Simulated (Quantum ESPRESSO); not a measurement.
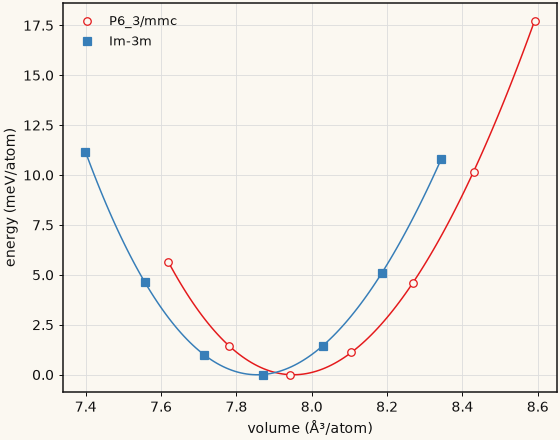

Figure. Energy against volume, with one curve for each structure, for Be. Each energy curve has its own zero, so the curves don't rank the structures.

Settings that differ: P6_3/mmc: k mesh 13×13×8; Im-3m: k mesh 15×15×15.

The fitted equilibrium volumes, smallest first, are Im-3m 7.855, P6_3/mmc 7.951 Å³/atom. The fitted bulk moduli, smallest first, are P6_3/mmc 123.2, Im-3m 124.3 GPa.

How it was computed, with Quantum ESPRESSO 7.5: plane-wave DFT, no spin polarisation; energies at scaled volumes of the given cell, shape and fractions fixed, counted from the fit's minimum, third-order Birch-Murnaghan fit. Level: PBE.

occupations Fermi–Dirac; smearing width 0.05 eV; potentials SSSP 1.3 efficiency PBE; wave cutoff 748.3 eV; density cutoff 5987 eV.

Limits of the calculation: shape and atomic fractions are frozen while scaling, which makes layered, chain and framework solids too stiff.

Run times: of two timed runs behind this (PBE equation of state), the shorter needed 15 s of wall time and the longer 35 s, on one thread of Arm Neoverse V2 or Intel Xeon 6975P-C (Granite Rapids). Launch command: `OMP_NUM_THREADS=1 pw.x -in pw.in > pw.out`. The hosts were shared, so the times are rough.
